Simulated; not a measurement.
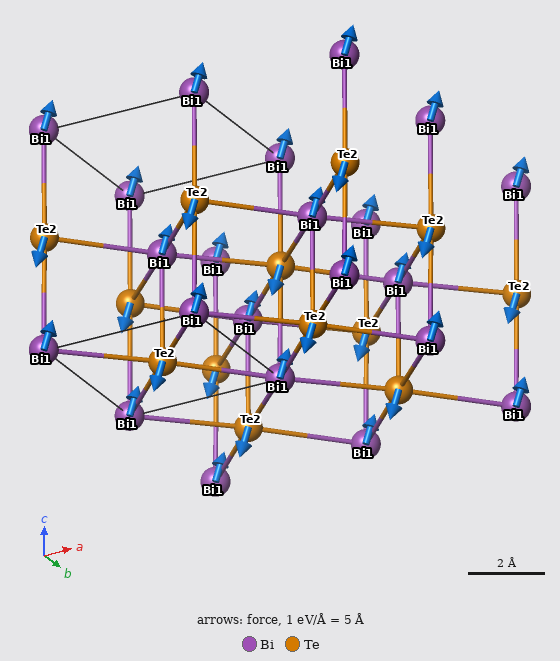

Starting geometry of crystalline BiTe (set up in Cm) with the computed forces as blue arrows. The picture is a ball-and-stick view of the conventional cell (2 times the calculation's cell), repeated 2 × 2 × 1 with one cell outlined, seen from a free direction. Lengths and directions refer to the drawn axes.

The run lets the atoms move in a fixed cell, from a rattled start.

Method: Kohn-Sham DFT of a periodic cell, SVWN5, built-in PAW polarizable.

Input file:
```yaml
crystal:
  lattice:
    - [0.0, 3.235, 3.235]
    - [3.235, 0.0, 3.235]
    - [3.235, 3.235, 0.0]
  atoms:
    - { symbol: Bi, position: [0.005574, -0.008721, -0.001565] }
    - { symbol: Te, position: [0.495571, 0.481414, 0.512869] }
hamiltonian:
  xc: { exchange: slater, correlation: vwn5 }
  pseudopotentials: { kind: paw, partial_waves: polarizable }
kpoints:
  mp_grid: { grid: [6, 6, 6] }
scf:
  occupations: { method: fermi_dirac, width: 0.1 }
output:
  forces: true
  stress: true
relax:
  f_tol: 0.01
  max_steps: 40
```

Launched with:
```bash
dft run input.yaml --threads 1 --pin off --max-ram 2560MiB --backend cpu --events-out ev --progress --plain --runs-dir out
```

Q: What follows when this structure is relaxed?

A: It isn't relaxed: the largest force vector, on Te atoms, is 0.17 eV/Å. The atoms end up moving mostly along the starting forces (cosine between the two patterns 1.00). The largest moves, 0.034 Å, are those of Bi1 and Te2. Bi1 goes along [1 0 2]. Largest moves by element: Bi 0.034 Å, Te 0.034 Å. The lattice vectors keep their values. Among the contacts that change: Bi1–Te2 3.299 → 3.235 Å, Bi1–Te2 (another image) 3.171 → 3.235 Å, Bi1–Te2 (another image) 3.250 → 3.235 Å, Bi1–Te2 (another image) 3.221 → 3.235 Å. Among the angles between lasting bonds that change: Te2–Bi1–Te2 177.7° → 180.0°, Bi1–Te2–Bi1 177.7° → 180.0°. The space group (tolerance 0.01 Å) goes from Cm (No. 8) to Fm-3m (No. 225). The energy falls by 2.9 meV per atom in 2 geometry steps. The largest force component goes from 0.17 to 0.0004 eV/Å.

Time and hardware: the SVWN5 relaxation behind this (2 atoms in its input) needed 31 s of wall time on one thread of Arm Neoverse V1, with a peak memory of 0.5 GiB. The host was shared with other jobs. The program was a development build.
